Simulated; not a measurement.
## What a change does: single-point calculation on Al3GaN4

System: Al3GaN4 (P1, 8 atoms in the cell).
Method of run A: DFT PBEsol, scalar-relativistic, plane waves, PAW, no spin polarisation.

The structure derives from a Materials Project entry. Text and figures count atoms from 1; the logs count them from 0 in places.

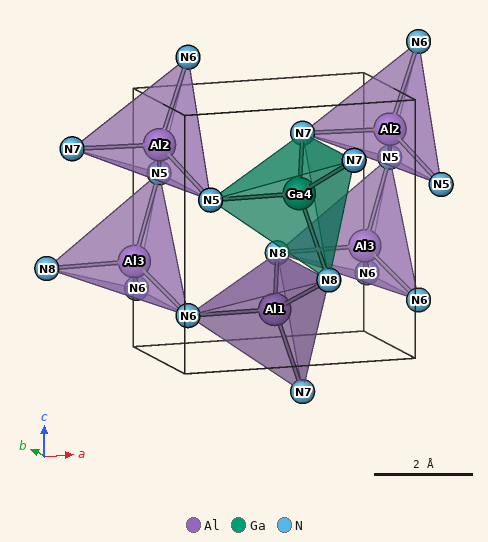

The input geometry (polyhedral view of the cell of the calculation, seen slightly off an axis; polyhedra are completed across the faces of the cell; atoms are numbered from 1 in the order of the input). An atom can appear more than once, as a periodic image.

Input file, run A:
```yaml
crystal:
  lattice:
    - [5.0434079713, 0.0, 0.0001149907]
    - [0.0, 3.1300738974, 0.0]
    - [-0.0032362569, 0.0, 5.4179919474]
  atoms:
    - { symbol: Al, position: [0.5002300423, 0.4919251206, 0.1673295664] }
    - { symbol: Al, position: [0.0009207036, 0.495330558, 0.8348055932] }
    - { symbol: Al, position: [0.001088065, -0.0159740638, 0.3316926342] }
    - { symbol: Ga, position: [0.4994217138, 0.0145197537, 0.6662009016] }
    - { symbol: "N", position: [0.1111724737, -0.0043432048, 0.6663292503] }
    - { symbol: "N", position: [0.1224543238, 0.4848245078, 0.1671578647] }
    - { symbol: "N", position: [0.6251234799, 0.5102617467, 0.8401923551] }
    - { symbol: "N", position: [0.6231881979, -0.0076984699, 0.3262928345] }
basis:
  ecutwfc: 420
kpoints:
  mp_grid: { grid: [6, 8, 4] }
hamiltonian:
  xc: pbesol
scf:
  occupations: { method: gaussian, width: 0.05 }
output:
  forces: true
  stress: true
  eigenvalues: true
```

Launched with:
```bash
dft run input.yaml --threads 2 --pin off --max-ram 5120MiB --backend cpu --events-out ev --progress --plain --runs-dir out
```

Hardware: 2 threads of AMD EPYC (Zen 5), 32 GiB of memory available, shared host.

Output, shortened to warnings, some set-up lines, iterations and results (run A):
```
Basis set: ecut = 420 eV, 1681 PW (Γ), exchange–correlation on 72×48×80 points (8 copies of the dense FFT grid, shifted against one another)
Symmetry: 1 space group operations
k-points: 100 of 192 (time reversal used)
Initial density: superposition of atomic densities (neutral atoms: chi_scale 0, normalization atom), corrected by the library's trained network
[...]
SCF iter   1: F=—  HF=-6840.704288 eV  |F-HF|=—  |Δ(HF+E_count)|=         —  Δρ=1.11e-2  dr2=1.10e-1  ethr=1.77e-3  ⟨swp⟩=6.5  Hψ=14403  notcnv=0  defer=19
SCF iter   2: F=—  HF=-6840.672713 eV  |F-HF|=—  |Δ(HF+E_count)|=   3.16e-2  Δρ=1.75e-3  dr2=2.79e-3  ethr=2.62e-4  ⟨swp⟩=2.4  Hψ=5423  notcnv=0  defer=327
SCF iter   3: F=—  HF=-6840.672279 eV  |F-HF|=—  |Δ(HF+E_count)|=   4.34e-4  Δρ=9.19e-4  dr2=7.62e-4  ethr=6.64e-6  ⟨swp⟩=1.7  Hψ=3413  notcnv=0  defer=227
SCF iter   4: F=—  HF=-6840.672145 eV  |F-HF|=—  |Δ(HF+E_count)|=   1.34e-4  Δρ=2.11e-4  dr2=3.62e-5  ethr=1.81e-6  ⟨swp⟩=2.8  Hψ=4696  notcnv=0  defer=227
SCF iter   5: F=—  HF=-6840.671962 eV  |F-HF|=—  |Δ(HF+E_count)|=   1.83e-4  Δρ=9.63e-5  dr2=7.13e-6  ethr=8.62e-8  ⟨swp⟩=2.0  Hψ=4660  notcnv=0  defer=227
SCF iter   6: F=—  HF=-6840.671962 eV  |F-HF|=—  |Δ(HF+E_count)|=   6.38e-8  Δρ=2.84e-5  dr2=8.52e-7  ethr=1.70e-8  ⟨swp⟩=2.1  Hψ=4526  notcnv=0  defer=227
SCF iter   7: F=-6840.671962 eV  HF=-6840.671962 eV  |F-HF|=3.04e-8  |Δ(HF+E_count)|=   1.46e-7  Δρ=8.69e-6  dr2=6.96e-8  ethr=2.38e-10  ⟨swp⟩=7.7  Hψ=13462  notcnv=0
SCF 1 converged in 7 iterations: F = -6840.671962 eV  dr2 = 6.96e-8
SCF converged after 7 iterations
Free energy (F): -6840.671962 eV
Harris-Foulkes:  -6840.671962 eV  (|F-HF|=3.04e-8)
Internal energy: -6840.671962 eV  (E = F + TS)
E sigma→0 (E₀):  -6840.671962 eV
Fermi energy:    9.412408 eV
--- Per-component energies (eV) ---
  E_band       = 22.527203
  E_kinetic    = 722.814677
  E_local      = -3167.144014  (includes V_loc(G=0)·N_el)
  E_nonlocal   = 642.539953
  E_hartree    = 1393.867261
  E_xc         = -429.720989
  E_vxc        = -456.220441  (∫ρ·V_xc dr)
  E_paw        = -3809.299111  (= ΣΔE_a)
  E_vpaw       = -507.190475  (= ΣTr[D̂ρ^β])
  E_aug_tail   = 0.000301  (compensation charges beyond the density's cutoff)
  E_ewald      = -2194.762830
  E_core_change = 1.032790  (= ΣΔE_core)
  E_smearing   = -0.000000  (= −TS)
  E_closure    = 0.000000  (closes the sum)
  Σ components = -6840.671962   (vs F -6840.671962, Δ=0.00e0)
--- Forces (eV/Å), atoms counted from 1 ---
  atom   1  Al     0.00454703     0.07344165    -0.00427091
  atom   2  Al    -0.00152681     0.04225221     0.00696005
  atom   3  Al    -0.00041011     0.14534340     0.00389418
  atom   4  Ga    -0.00753909    -0.34120545    -0.01732590
  atom   5  N      0.00674931     0.02052606    -0.00483074
  atom   6  N     -0.00181325     0.07181236    -0.00582730
  atom   7  N      0.00293846    -0.04896715     0.01221781
  atom   8  N     -0.00292260     0.03679358     0.00920315
  max |Σ_I F_I| component: 2.29e-5 eV/Å
--- Stress (GPa, compression-positive) ---
       -0.009769       0.161063       0.011682
        0.161057      -0.040175       0.132934
        0.011662       0.132925       0.010875
  P = ⅓ Tr σ = -0.0130 GPa (-0.130 kbar)
```

Run B used a changed input.

The two runs side by side:

| quantity | run A | run B |
| --- | --- | --- |
| outcome | converged | converged |
| free energy per atom (eV) | −855.0840 | −852.1927 |
| gap on the mesh (eV) | 3.47 | 2.84 |
| pressure (GPa) | −0.01 | 12.21 |
| largest force (eV/Å) | 0.342 | 0.171 |
| SCF iterations | 7 | 9 |
| irreducible k-points | 100 | 100 |
| plane waves at Γ | 1681 | 561 |
| wall time (shared host) | 3.5 s | 1.8 s |

Which change of the input explains these differences?

The change (lines with − go, lines with + come):
```diff
-  ecutwfc: 420
+  ecutwfc: "200 eV"
```

The free energy of run B is 2891.3 meV per atom higher, which measures how much it depends on this numerical setting. The gap on the mesh goes from 3.47 to 2.84 eV. The pressure goes from −0.01 to 12.21 GPa. The largest force goes from 0.342 to 0.171 eV/Å. More plane waves can only lower the energy of a fixed Hamiltonian, so the higher cutoff gives the lower value. The SCF takes 9 iterations against 7. The plane waves at Γ go from 1681 to 561.

Output, shortened to warnings, some set-up lines, iterations and results (run B):
```
Warning: basis.ecutwfc = 200 eV is below the records' recommended 420 eV, and the density's cutoff is lower with it unless basis.ecutrho_ratio is high enough to keep the records' density cutoff: compare with a run at a higher cutoff
Basis set: ecut = 200 eV, 561 PW (Γ), exchange–correlation on 48×30×50 points (8 copies of the dense FFT grid, shifted against one another)
Symmetry: 1 space group operations
k-points: 100 of 192 (time reversal used)
Initial density: superposition of atomic densities (neutral atoms: chi_scale 0, normalization atom), corrected by the library's trained network
[...]
SCF iter   1: F=—  HF=-6820.771698 eV  |F-HF|=—  |Δ(HF+E_count)|=         —  Δρ=8.66e-2  dr2=3.44e0  ethr=1.77e-3  ⟨swp⟩=6.3  Hψ=14028  notcnv=0  defer=11
SCF iter   2: F=—  HF=-6817.651379 eV  |F-HF|=—  |Δ(HF+E_count)|=    3.12e0  Δρ=2.59e-2  dr2=1.92e-1  ethr=1.77e-3  ⟨swp⟩=2.6  Hψ=6428  notcnv=0  defer=313
SCF iter   3: F=—  HF=-6817.551121 eV  |F-HF|=—  |Δ(HF+E_count)|=   1.00e-1  Δρ=1.14e-2  dr2=5.51e-2  ethr=4.56e-4  ⟨swp⟩=2.0  Hψ=5174  notcnv=0  defer=313
SCF iter   4: F=—  HF=-6817.540228 eV  |F-HF|=—  |Δ(HF+E_count)|=   1.09e-2  Δρ=2.11e-3  dr2=3.49e-3  ethr=1.31e-4  ⟨swp⟩=2.0  Hψ=4274  notcnv=0  defer=313
SCF iter   5: F=—  HF=-6817.539046 eV  |F-HF|=—  |Δ(HF+E_count)|=   1.18e-3  Δρ=5.17e-4  dr2=2.48e-4  ethr=8.31e-6  ⟨swp⟩=2.0  Hψ=4585  notcnv=0  defer=213
SCF iter   6: F=—  HF=-6817.538992 eV  |F-HF|=—  |Δ(HF+E_count)|=   5.33e-5  Δρ=1.77e-4  dr2=1.46e-5  ethr=5.92e-7  ⟨swp⟩=2.0  Hψ=4695  notcnv=0  defer=213
SCF iter   7: F=—  HF=-6817.541703 eV  |F-HF|=—  |Δ(HF+E_count)|=   2.71e-3  Δρ=7.31e-5  dr2=4.51e-6  ethr=3.48e-8  ⟨swp⟩=2.0  Hψ=4858  notcnv=0  defer=213
SCF iter   8: F=—  HF=-6817.541702 eV  |F-HF|=—  |Δ(HF+E_count)|=   1.03e-6  Δρ=2.34e-5  dr2=3.61e-7  ethr=1.07e-8  ⟨swp⟩=2.1  Hψ=3884  notcnv=0  defer=213
SCF iter   9: F=-6817.541702 eV  HF=-6817.541702 eV  |F-HF|=6.72e-8  |Δ(HF+E_count)|=   9.20e-8  Δρ=1.03e-5  dr2=9.20e-8  ethr=2.38e-10  ⟨swp⟩=9.6  Hψ=11419  notcnv=0
SCF 1 converged in 9 iterations: F = -6817.541702 eV  dr2 = 9.20e-8
SCF converged after 9 iterations
Free energy (F): -6817.541702 eV
Harris-Foulkes:  -6817.541702 eV  (|F-HF|=6.72e-8)
Internal energy: -6817.541702 eV  (E = F + TS)
E sigma→0 (E₀):  -6817.541702 eV
Fermi energy:    9.271575 eV
--- Per-component energies (eV) ---
  E_band       = -19.970729
  E_kinetic    = 748.298409
  E_local      = -3135.161550  (includes V_loc(G=0)·N_el)
  E_nonlocal   = 656.649088
  E_hartree    = 1384.406722
  E_xc         = -439.879047
  E_vxc        = -469.318295  (∫ρ·V_xc dr)
  E_paw        = -3838.100771  (= ΣΔE_a)
  E_vpaw       = -589.226915  (= ΣTr[D̂ρ^β])
  E_aug_tail   = -0.024512  (compensation charges beyond the density's cutoff)
  E_ewald      = -2194.762830
  E_core_change = 1.032790  (= ΣΔE_core)
  E_smearing   = -0.000000  (= −TS)
  E_closure    = -0.000000  (closes the sum)
  Σ components = -6817.541702   (vs F -6817.541702, Δ=0.00e0)
--- Forces (eV/Å), atoms counted from 1 ---
  atom   1  Al    -0.05365748     0.04376434     0.08532931
  atom   2  Al     0.12425477     0.01664965    -0.03807615
  atom   3  Al     0.06608701     0.13143303     0.03153907
  atom   4  Ga     0.03330657    -0.16127818    -0.04567807
  atom   5  N     -0.07091500     0.01179293     0.00009444
  atom   6  N     -0.01844343     0.06287600    -0.00804489
  atom   7  N     -0.07072314    -0.11503226     0.02161611
  atom   8  N     -0.01213782     0.00987226    -0.04696797
  max |Σ_I F_I| component: 2.23e-3 eV/Å
--- Stress (GPa, compression-positive) ---
       11.034345       0.159303      -0.088875
        0.159296      13.043826       0.033089
       -0.088901       0.033079      12.563918
  P = ⅓ Tr σ = 12.2140 GPa (122.140 kbar)
```

For run B: These settings are looser than, or depart from, a standard set-up, so the numbers are not reference values for this system. Warnings: the cutoff is below the recommended one. The mesh needn't hold the band edges, so the true gap of this method can differ.
